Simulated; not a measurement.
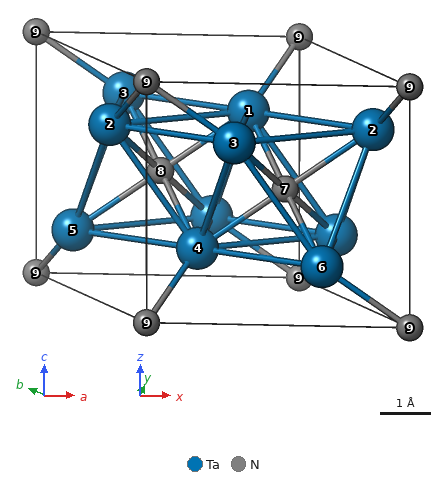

Energy scan for crystalline Ta₂N (P-31m), in which the cell is strained in shear in the xz plane, with the atoms kept at their fractional coordinates. x, y and z are the Cartesian axes of the input. The picture shows the reference cell. The picture is a ball-and-stick view of the cell of the calculation, seen slightly off an axis.

The calculation used DFT r2SCAN, scalar-relativistic, plane waves, PAW. (plane-wave cutoff 500 eV; k-point mesh 12 × 12 × 8; occupations gaussian; smearing width 0.15 eV; no spin polarisation). Energies (free energies at the smearing named) are counted from the relaxed crystal.

```
Ta N
1.0
     5.29092    0.00000    0.00000
    -2.64546    4.58207    0.00000
     0.00000    0.00000    4.93032
Ta N
6 3
Direct
  0.66675 0.66675 0.75334
  0.00000 0.33325 0.75334
  0.33325 0.00000 0.75334
  0.33325 0.33325 0.24666
  0.00000 0.66675 0.24666
  0.66675 0.00000 0.24666
  0.66667 0.33333 0.50000
  0.33333 0.66667 0.50000
  0.00000 0.00000 0.00000
```

Q: Give the energy at each point (the strain: −0.060, −0.030, 0.000, 0.015, 0.045).

A:
| engineering shear strain | E − E(ref) (meV/atom) |
| --- | --- |
| −0.060 | 29.1 |
| −0.030 | 7.2 |
| 0.000 | 0.0 |
| 0.015 | 1.8 |
| 0.045 | 15.7 |

The lowest computed point lies at the strain 0.00 (0.0 meV/atom). At the ends of the scan the energy is 29.1 meV/atom (−0.06) and 15.7 meV/atom (0.045). The distortion takes the space group from P-31m to C2/m. At the strain −0.06 the cell of the drawing goes a 5.291 → 5.293 Å, b 5.291 → 5.292 Å, c 4.930 → 4.933 Å, α 90.0° → 88.3°, β 90.0° → 93.4°.

As a plot:

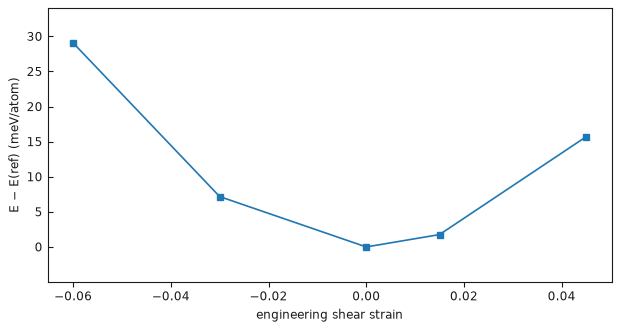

Time and hardware: 5 of the runs behind this (r2SCAN single point; inputs of 9 atoms) took 99 s to 3.9 min of wall time each (median 3.7 min), on 2 threads of Intel Xeon at 2.5 GHz (Skylake/Cascade Lake). Launch command: `dft run input.yaml --threads 2 --pin off --max-ram 5120MiB --backend cpu --events-out ev --progress --plain --runs-dir out`. The hosts were shared, and the program was a development build.
